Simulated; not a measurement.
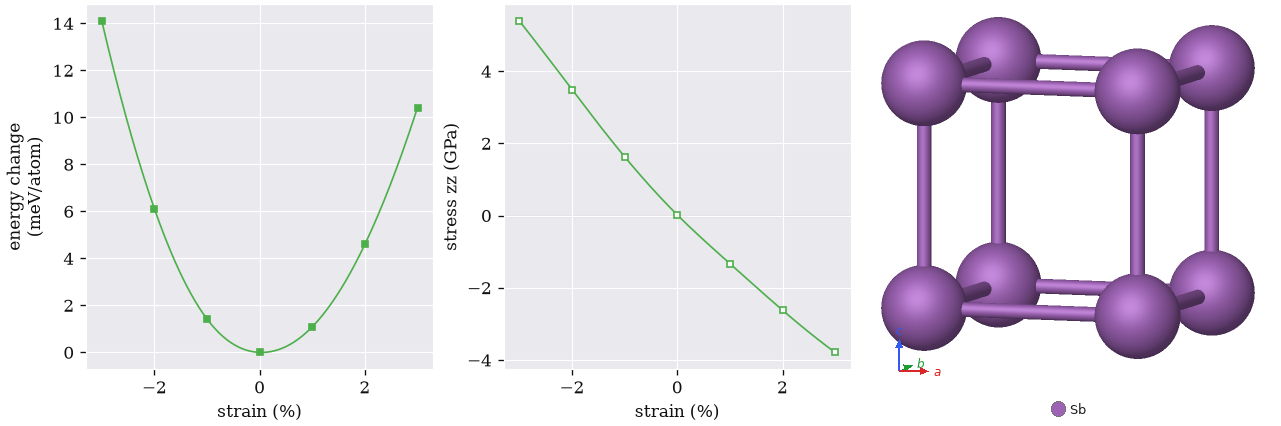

Energy change and stress zz against strain for Sb, space group Pm-3m (No. 221). The cell is drawn beside the plot.

The energy rises on both sides of the starting structure, which is therefore the lowest of these points. The energy change is 14.10 meV/atom at strain −3 % and 10.42 meV/atom at 3 %; the lowest computed point is at strain 0 % (0.00 meV/atom). The stress zz falls from 5.39 GPa at strain −3 % to −3.79 GPa at 3 %, and changes sign near 0 %. The solid is metallic at every point.

How it was computed, with an electronic-structure code: energy, stress and cell of a relaxed crystal along a series of strains, atoms and what the cell freedom names relaxed within the symmetry; stress is positive in compression; plane waves with PAW datasets, Γ-centred k mesh; energies extrapolated to zero smearing. Level: PBEsol, no spin polarisation.

| setting | value |
| --- | --- |
| wave cutoff | 420 eV |
| k mesh | 18×18×18 |
| occupations | Gaussian |
| smearing width | 0.1 eV |
| strain kind | stretch along c with a and b held |
| cell freedom | cell held, only c stretched |

Cell as given: a = 3.062 Å, b = 3.062 Å, c = 3.062 Å, α = 90.00°, β = 90.00°, γ = 90.00°; 1 atom.

One of the inputs:
```
crystal:
  lattice:
    - [3.0617437797, 0.0, 0.0]
    - [0.0, 3.0617437797, 0.0]
    - [0.0, 0.0, 3.0617437797]
  atoms:
    - { symbol: Sb, position: [0.0, 0.0, 0.0] }
basis:
  ecutwfc: 420
kpoints:
  mp_grid: { grid: [18, 18, 18] }
hamiltonian:
  xc: pbesol
scf:
  occupations: { method: gaussian, width: 0.1 }
output:
  forces: true
  stress: true
  eigenvalues: true
```

Run as:
```bash
dft run input.yaml --threads 1 --pin off --max-ram 2560MiB --backend cpu --events-out ev --progress --plain --runs-dir out
```

Time and hardware: 7 timed runs behind this (PBEsol single point) needed 3.8 to 12 s of wall time each (median 11 s), on one thread of Arm Neoverse V1 or Arm Neoverse V2. The hosts were shared, and the program was a development build.
